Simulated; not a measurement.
# Single-point calculation, with input and output: Cu27O14 (part 2 of 2)

Continued. System: Cu27O14 (defect cell, 41 atoms in the cell). Method: DFT, LDA, plane waves, PAW, spin-polarised; cutoff 350 eV, 2×2×2 k-mesh, Gaussian smearing of 0.01 eV, collinear spins. The structure derives from a Materials Project entry. The settings are looser than a standard set-up, so the numbers are not reference values.

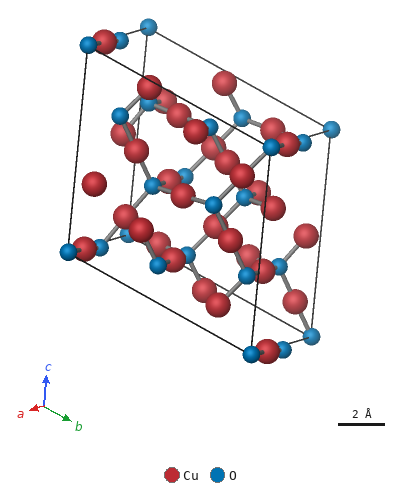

Figure 1. The input geometry (ball-and-stick view of the cell of the calculation, seen slightly off an axis).

Output, continued:
```
--- Forces (eV/Å), atoms counted from 1 ---
  atom   1  Cu     0.00177576     0.00082303     0.00134197
  atom   2  Cu    -0.00073059    -0.00226535    -0.00154446
  atom   3  Cu     0.00418577    -0.00614282    -0.00317890
  atom   4  Cu    -0.00312801     0.00732114     0.00341145
  atom   5  Cu     0.00115484     0.00165346     0.00133113
  atom   6  Cu    -0.00073706     0.00001009    -0.00127929
  atom   7  Cu    -0.00323840    -0.00139062    -0.00188592
  atom   8  Cu     0.00001910     0.01075330    -0.00475456
  atom   9  Cu    -0.00750678    -0.00167574    -0.00728942
  atom  10  Cu     0.00245484     0.00184859     0.00055376
  atom  11  Cu     0.00665777     0.00234655     0.00749713
  atom  12  Cu    -0.00028887    -0.00998780     0.00580767
  atom  13  Cu    -0.00036938    -0.00016373     0.00032871
  atom  14  Cu    -0.00513674    -0.00388078     0.00463906
  atom  15  Cu     0.00494875     0.00595744    -0.00853703
  atom  16  Cu    -0.00104009     0.00490447     0.00117140
  atom  17  Cu     0.00110474    -0.00648631    -0.00125428
  atom  18  Cu     0.00038637     0.00545447     0.00703892
  atom  19  Cu    -0.00015812    -0.00008576    -0.00101079
  atom  20  Cu     0.00016976    -0.00616432    -0.00603628
  atom  21  Cu    -0.00125872    -0.00278598     0.00310243
  atom  22  Cu    -0.00146627    -0.00065522    -0.00069470
  atom  23  Cu    -0.00066256     0.00363917    -0.00150847
  atom  24  Cu     0.00873840    -0.00404286    -0.00726126
  atom  25  Cu     0.00179581     0.00327109    -0.00145780
  atom  26  Cu    -0.00866074     0.00260341     0.00842224
  atom  27  Cu     0.00077460    -0.00397654     0.00148373
  atom  28  O      0.00219436     0.00505457    -0.01182142
  atom  29  O     -0.00228039    -0.00260877    -0.00191340
  atom  30  O     -0.00242905     0.00158095    -0.00191679
  atom  31  O     -0.00116128     0.00002025    -0.00141877
  atom  32  O      0.00325145     0.00265372     0.00512554
  atom  33  O     -0.00044791    -0.00147454    -0.00226770
  atom  34  O      0.00085760    -0.00278336    -0.00119939
  atom  35  O      0.00115207     0.00150583     0.00269061
  atom  36  O      0.00105503    -0.00632131     0.01307046
  atom  37  O     -0.00014804     0.00145943     0.00080363
  atom  38  O      0.00239314    -0.00088068     0.00028287
  atom  39  O      0.00120755     0.00165306     0.00015907
  atom  40  O     -0.00124512     0.00192298     0.00288464
  atom  41  O     -0.00418380    -0.00266453    -0.00291088
  max |Σ_I F_I| component: 4.93e-6 eV/Å
--- Band table (eV; the first three rows and the last of 8) ---
  k-point 0 ↑: bands = ["-100.4284", "-100.4283", "-100.4280", "-100.3909", "-100.3820", "-100.3813", "-100.3788", "-100.3788", "-100.3764", "-100.3762", ... 150 levels left out ..., "5.7938", "5.8294", "6.1568", "6.4874", "6.7705", "6.8336", "6.9386", "7.1028", "7.5227", "7.5786", "7.6234", "7.6855", "7.7466", "7.7606", "7.8266", "7.8449", "7.8590", "7.8771", "7.8980", "7.9385", "7.9539", "7.9849", "8.0455", "8.0658", "8.2201", "8.2931", "8.2993", "8.3240", "8.3726",
      "8.3965", "8.4194", "8.4329", "8.4408", "8.4616", "8.4696", "8.4781", "8.4847", "8.5071", "8.5134", "8.5333", "8.5355", "8.5544", "8.5793", "8.5984", "8.6095", "8.6141", "8.6264", "8.6430", "8.6539", "8.6725", "8.6919", "8.6937", "8.7026", "8.7212", "8.7241", "8.7436", "8.7513", "8.7606", "8.7735", "8.7820", "8.7980", "8.8000", "8.8207", "8.8252", "8.8335", "8.8600", "8.8627", "8.8919", "8.9246",
      "8.9398", "8.9512", "8.9641", "8.9720", "8.9751", "9.0055", "9.0199", "9.0260", "9.0354", "9.0553", "9.0646", "9.0778", "9.0868", "9.0943", "9.0975", "9.1224", "9.1266", "9.1434", "9.1552", "9.1619", "9.1721", "9.1794", "9.1911", "9.1943", "9.2046", "9.2106", "9.2353", "9.2387", "9.2850", "9.2893", "9.3160", "9.3251", "9.3317", "9.3477", "9.3576", "9.3863", "9.3947", "9.4130", "9.4344", "9.4397",
      "9.4536", "9.4651", "9.5004", "9.5287", "9.5398", "9.5720", "9.6099", "9.6516", "9.6970", "9.8154", "9.8277", "9.8894", "9.9233", "9.9795", "10.0243", "10.0736", "10.1691", "10.1923", "10.3082", "10.3796", "10.4442", "10.4873", "10.4960", "10.5978", "10.6409", "10.7336", "10.7630", "10.7979", "10.8426", "10.8489", "12.6752", "12.7152", "12.7650", "12.9986", "13.0331", "13.1390", "13.3042", "13.7858", "13.8244", "13.9157",
      "14.0191", "14.0389", "14.1127", "14.1504", "14.2361", "14.3414", "14.3772", "14.5099", "14.6933", "14.7225", "14.9813", "15.0328", "15.2989", "15.4513", "16.0378", "16.6688", "16.7005", "16.7318", "16.7604", "16.8242", "16.9026", "16.9631", "17.0464", "17.2350", "17.3382", "17.4927", "18.1091", "18.1846", "18.3660", "18.9538", "19.0018", "19.0248", "19.1443", "19.2486", "19.5020", "19.7502", "19.8725", "20.0754", "20.2046", "20.2503",
      "20.3989", "20.9095", "21.0009", "21.1701", "21.2303", "21.3043", "21.4067", "21.5220", "21.7327", "21.8338", "21.9560"]
  k-point 1 ↑: bands = ["-100.4284", "-100.4283", "-100.4280", "-100.3909", "-100.3820", "-100.3813", "-100.3788", "-100.3788", "-100.3764", "-100.3762", ... 150 levels left out ..., "5.8113", "5.9344", "6.1099", "6.4320", "6.6407", "7.0384", "7.1626", "7.3197", "7.3924", "7.5068", "7.5425", "7.5960", "7.6551", "7.7084", "7.7661", "7.8140", "7.8689", "7.9092", "7.9349", "7.9498", "7.9975", "8.0223", "8.0839", "8.1398", "8.1761", "8.2025", "8.2192", "8.2371", "8.3036",
      "8.3559", "8.3759", "8.4098", "8.4143", "8.4378", "8.4583", "8.4721", "8.4966", "8.5094", "8.5154", "8.5210", "8.5368", "8.5446", "8.5652", "8.5740", "8.5905", "8.6031", "8.6113", "8.6158", "8.6226", "8.6295", "8.6362", "8.6477", "8.6545", "8.6739", "8.6879", "8.7265", "8.7493", "8.7608", "8.7772", "8.8023", "8.8101", "8.8233", "8.8560", "8.8687", "8.8812", "8.8961", "8.9004", "8.9081", "8.9212",
      "8.9432", "8.9551", "8.9686", "8.9888", "9.0086", "9.0127", "9.0175", "9.0206", "9.0451", "9.0703", "9.0772", "9.0857", "9.0915", "9.1060", "9.1084", "9.1158", "9.1320", "9.1379", "9.1499", "9.1621", "9.1637", "9.1691", "9.1969", "9.2208", "9.2244", "9.2371", "9.2434", "9.2508", "9.2719", "9.2769", "9.2793", "9.2882", "9.3001", "9.3087", "9.3253", "9.3298", "9.3562", "9.3816", "9.4090", "9.4328",
      "9.4780", "9.4882", "9.5173", "9.5473", "9.6437", "9.6773", "9.6917", "9.7235", "9.7566", "9.8089", "9.8263", "9.8963", "9.9972", "10.0935", "10.1313", "10.1885", "10.1975", "10.2382", "10.3263", "10.4007", "10.4761", "10.4909", "10.5064", "10.5452", "10.5699", "10.6447", "10.6640", "10.6824", "10.7509", "10.9734", "12.2252", "13.0507", "13.0953", "13.1244", "13.1748", "13.3034", "13.3795", "13.5418", "13.5850", "13.6272",
      "13.7787", "13.9027", "13.9795", "14.0251", "14.2192", "14.3826", "14.5553", "14.6264", "14.7996", "14.9887", "15.0394", "15.2991", "15.4299", "15.5767", "15.8797", "16.0085", "16.1518", "16.2804", "16.5855", "16.7588", "16.8018", "17.4569", "17.5152", "17.6924", "17.8399", "17.9384", "18.0926", "18.3024", "18.4091", "18.6006", "18.7529", "18.9221", "19.0049", "19.3753", "19.5458", "19.6955", "19.7877", "19.9114", "19.9780", "20.0010",
      "20.3014", "20.4718", "20.6896", "20.7584", "21.0274", "21.2697", "21.3085", "21.7313", "21.8315", "22.2567", "22.5132"]
  k-point 2 ↑: bands = ["-100.4284", "-100.4283", "-100.4280", "-100.3909", "-100.3820", "-100.3813", "-100.3788", "-100.3788", "-100.3764", "-100.3762", ... 150 levels left out ..., "5.8717", "6.0107", "6.1490", "6.3841", "6.6717", "7.0208", "7.1463", "7.3100", "7.4066", "7.4967", "7.5483", "7.6296", "7.6470", "7.7024", "7.7794", "7.7951", "7.8666", "7.8850", "7.9399", "7.9547", "8.0241", "8.0624", "8.0705", "8.1267", "8.1666", "8.2013", "8.2224", "8.2431", "8.2987",
      "8.3285", "8.3942", "8.4012", "8.4095", "8.4190", "8.4337", "8.4590", "8.4947", "8.5035", "8.5192", "8.5274", "8.5340", "8.5451", "8.5511", "8.5812", "8.5842", "8.5940", "8.6077", "8.6150", "8.6278", "8.6384", "8.6430", "8.6634", "8.6662", "8.6871", "8.7064", "8.7246", "8.7501", "8.7686", "8.7893", "8.7927", "8.8119", "8.8396", "8.8449", "8.8578", "8.8602", "8.8836", "8.8959", "8.9162", "8.9214",
      "8.9433", "8.9584", "8.9739", "8.9823", "8.9976", "9.0075", "9.0119", "9.0259", "9.0573", "9.0642", "9.0729", "9.0894", "9.1005", "9.1009", "9.1054", "9.1238", "9.1254", "9.1380", "9.1479", "9.1537", "9.1631", "9.1775", "9.1868", "9.2048", "9.2148", "9.2258", "9.2381", "9.2560", "9.2619", "9.2674", "9.2774", "9.2855", "9.2935", "9.3154", "9.3573", "9.3730", "9.3810", "9.3927", "9.4022", "9.4445",
      "9.4631", "9.4872", "9.5088", "9.5388", "9.6466", "9.6728", "9.7014", "9.7223", "9.7531", "9.7897", "9.7976", "9.8751", "9.9788", "10.1284", "10.1487", "10.1735", "10.2168", "10.2310", "10.3505", "10.4614", "10.4653", "10.4862", "10.4997", "10.5326", "10.5795", "10.5971", "10.6360", "10.7358", "10.7845", "10.9631", "12.2149", "13.0535", "13.0789", "13.1385", "13.2060", "13.2905", "13.3716", "13.4949", "13.5828", "13.6124",
      "13.7730", "13.9217", "13.9969", "14.1084", "14.2258", "14.3448", "14.5691", "14.6502", "14.7467", "14.9284", "15.1323", "15.3516", "15.4160", "15.4963", "15.8601", "16.0332", "16.1475", "16.2619", "16.4251", "16.7587", "16.8431", "17.3774", "17.5818", "17.6924", "17.8947", "17.9805", "18.2082", "18.2509", "18.4565", "18.5417", "18.7086", "18.9653", "19.2888", "19.3868", "19.4993", "19.5841", "19.7873", "19.8921", "19.9805", "20.1143",
      "20.3463", "20.4320", "20.5319", "20.6903", "20.9108", "21.2396", "21.3091", "21.7129", "21.9458", "22.1905", "22.4644"]
  k-point 3 ↓: bands = ["-100.4139", "-100.4138", "-100.4120", "-100.3823", "-100.3591", "-100.3589", "-100.3589", "-100.3584", "-100.3554", "-100.3553", ... 150 levels left out ..., "5.7882", "5.9219", "6.1418", "6.4587", "6.6472", "7.0627", "7.1414", "7.3403", "7.3940", "7.5255", "7.5414", "7.6178", "7.6792", "7.7471", "7.7881", "7.8294", "7.8951", "7.9264", "7.9441", "7.9627", "8.0380", "8.0490", "8.0919", "8.0997", "8.1795", "8.2174", "8.2260", "8.2770", "8.3201",
      "8.3513", "8.3904", "8.4155", "8.4255", "8.4390", "8.4529", "8.4588", "8.4988", "8.5345", "8.5359", "8.5450", "8.5601", "8.5716", "8.5810", "8.5843", "8.5914", "8.6080", "8.6100", "8.6244", "8.6355", "8.6405", "8.6523", "8.6590", "8.6776", "8.6819", "8.6907", "8.7232", "8.7499", "8.7803", "8.7993", "8.8140", "8.8205", "8.8373", "8.8644", "8.8723", "8.8936", "8.9083", "8.9262", "8.9386", "8.9414",
      "8.9597", "8.9610", "8.9777", "8.9852", "9.0045", "9.0150", "9.0463", "9.0521", "9.0574", "9.0682", "9.0929", "9.0974", "9.1084", "9.1211", "9.1301", "9.1355", "9.1454", "9.1495", "9.1682", "9.1730", "9.1744", "9.1894", "9.2077", "9.2218", "9.2344", "9.2434", "9.2606", "9.2787", "9.2899", "9.2958", "9.3022", "9.3137", "9.3234", "9.3290", "9.3500", "9.3767", "9.3833", "9.3941", "9.4041", "9.4371",
      "9.4690", "9.4962", "9.5321", "9.5666", "9.6257", "9.6629", "9.7105", "9.7280", "9.7498", "9.8104", "9.8466", "9.9005", "10.0805", "10.0861", "10.1516", "10.1909", "10.2178", "10.2331", "10.3234", "10.4145", "10.4776", "10.5225", "10.5404", "10.5673", "10.5888", "10.6516", "10.6914", "10.7435", "10.7799", "10.9849", "12.2453", "13.0491", "13.0975", "13.1378", "13.2397", "13.3474", "13.3875", "13.4709", "13.5320", "13.6312",
      "13.7915", "13.8782", "14.0255", "14.1137", "14.2966", "14.3729", "14.4469", "14.6344", "14.8196", "15.1164", "15.1583", "15.3652", "15.4175", "15.5786", "15.6615", "16.0474", "16.0920", "16.2822", "16.4187", "16.7543", "16.8487", "17.4078", "17.5195", "17.6118", "17.9908", "18.0150", "18.2439", "18.3690", "18.4124", "18.5601", "18.6634", "19.0089", "19.1519", "19.3778", "19.5900", "19.7821", "19.8278", "19.8523", "19.9843", "20.1864",
      "20.1943", "20.3233", "20.5445", "20.6937", "20.8379", "21.2708", "21.3623", "21.7845", "21.9553", "22.1492", "22.5124"]
```

Results in brief:

```csv
quantity,value
outcome,converged
electrons treated,597
free energy,−184756.1261 eV
Fermi energy,10.969 eV
gap on the k-point mesh,none (metallic)
net moment of the cell,0.49 μB
integrated absolute moment,0.51 μB
largest force (length of the vector),0.015 eV/Å
wall time,1.9 min (CPU time 6.9 min)
peak memory,3 GiB
```

Settings noted for this run: basis.ecutwfc set to 350 eV (from 420). These settings are looser than, or depart from, a standard set-up, so the numbers are not reference values for this system. Warnings of the run: the cutoff is below the recommended one.

Hardware: 4 threads of Intel Xeon at 2.7 GHz. The host was shared with other jobs. The program was a development build.
